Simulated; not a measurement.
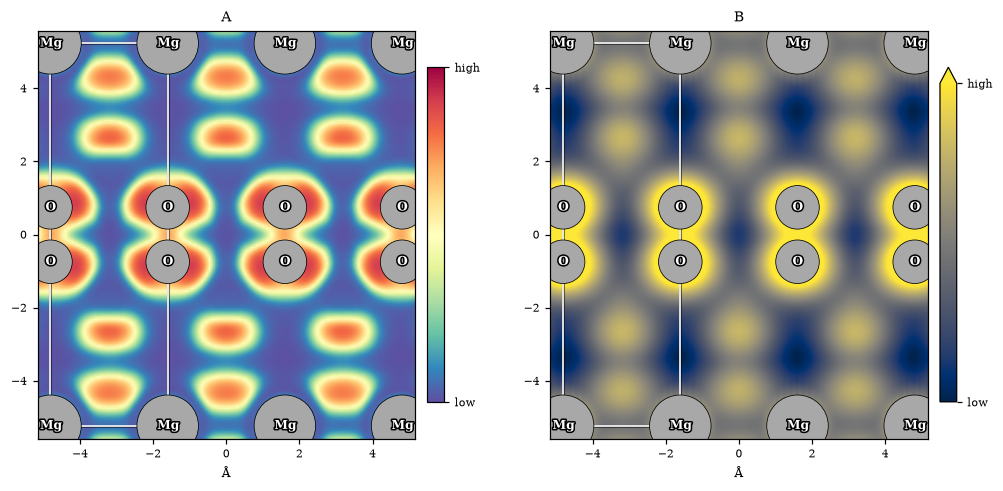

MgO₂: 2 fields on the (010) plane of the conventional cell, with unlabelled colour scales. Grey discs cover the atomic cores.

Space group R-3m; a cell that goes back to a database of computed crystals (as listed there, or changed since), not necessarily the ambient phase; not relaxed (largest force 0.4 eV/Å); computed pressure about −10 GPa in this cell.

Method: DFT LDA, scalar-relativistic, plane waves, PAW.

Match the panels to the quantities (electron localisation function and valence pseudo-density).

Panel A: electron localisation function. Panel B: valence pseudo-density. From the grid: O–O (1.49 Å): the density is about 1.7 e/Å³ at the midpoint; the ELF peaks at about 0.70 between the atoms.

Timing: the LDA single point behind this (3 atoms in its input) took 25 s of wall time on one thread of Intel Xeon 6975P-C (Granite Rapids), with a peak memory of 0.48 GiB. The host was shared, so the time is rough. The program was a development build.
